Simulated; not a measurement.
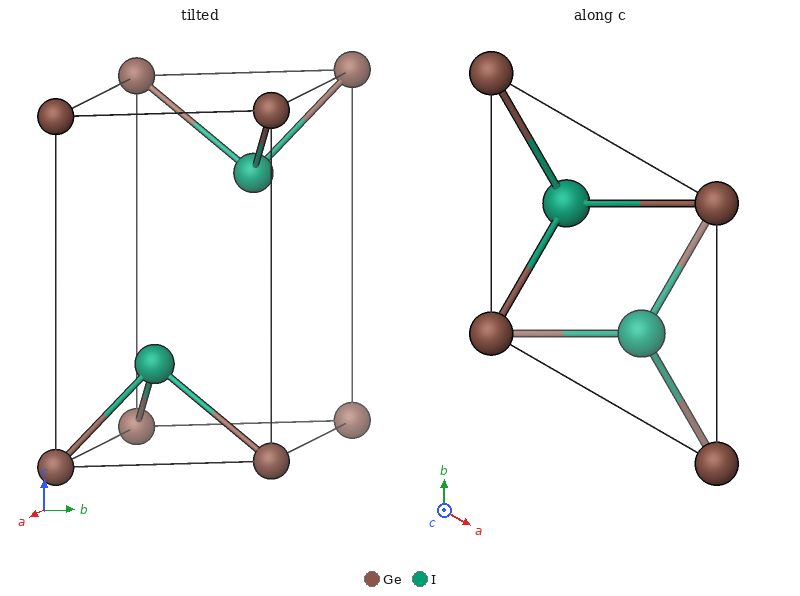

A ball-and-stick rendering, viewed slightly off an axis and along the c axis. Thin lines show the conventional unit cell, with boundary atoms drawn in all their periodic places. Cell: a = 4.12 Å, b = 4.12 Å, c = 6.77 Å, α = 90.00°, β = 90.00°, γ = 120.00°.

The picture shows a structure as deposited in the Crystallography Open Database, scaled to 99.2 % of the listed volume; the geometry isn't optimised. A calculation with the program used it as input.

Question: What is this?

Answer: Composition: GeI₂. The structure has P-3m1 (No. 164) symmetry and a primitive hexagonal lattice. This arrangement goes by the name cadmium iodide (CdI₂, 1T) type. With Z = 1, the cell contains 1 Ge, 2 I. Each Ge atom is coordinated by six I in an octahedral arrangement at about 2.9 Å. Each I atom has three Ge in a trigonal pyramidal arrangement at about 2.9 Å around it. The contacts within bonding distance build GeI2 layers parallel to (001).

Setup: DFT, PAW plane waves, PBE; plane waves up to 420 eV, k-points about 0.25 Å⁻¹ apart, cold smearing of 0.097 eV, no spin polarisation.

Question: What is the band gap, if any?

Answer: A semiconductor at this level, with a gap of 1.85 eV on the k-mesh.

Question: What net charge does each kind of atom have (Bader)?

Answer: Ge +0.70 e; I -0.35 e.

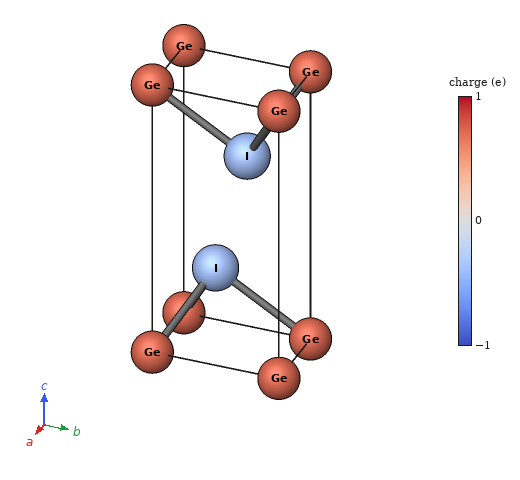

The atoms coloured by those charges. The run's cell of 3 atoms is drawn, so axes and origin can differ from the first picture.

Question: Do the forces and the stress vanish for this geometry?

Answer: No. The largest force is 0.51 eV/Å, on I. The pressure is 4.4 GPa, so the cell would expand.

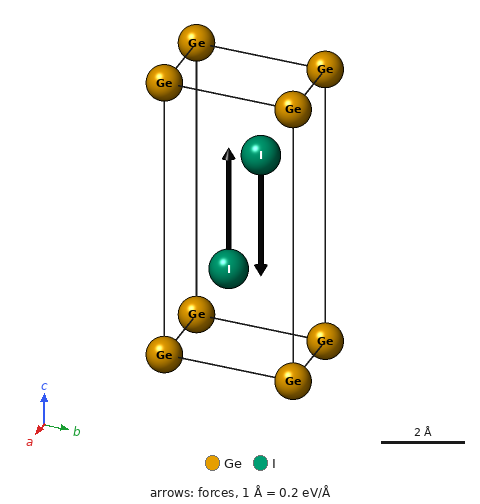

The forces as arrows. The run's cell of 3 atoms is drawn, so axes and origin can differ from the first picture.

Time and hardware: the run behind this (3 atoms in its input) needed 25 s of wall time on one thread (processor not recorded). The program was a development build.
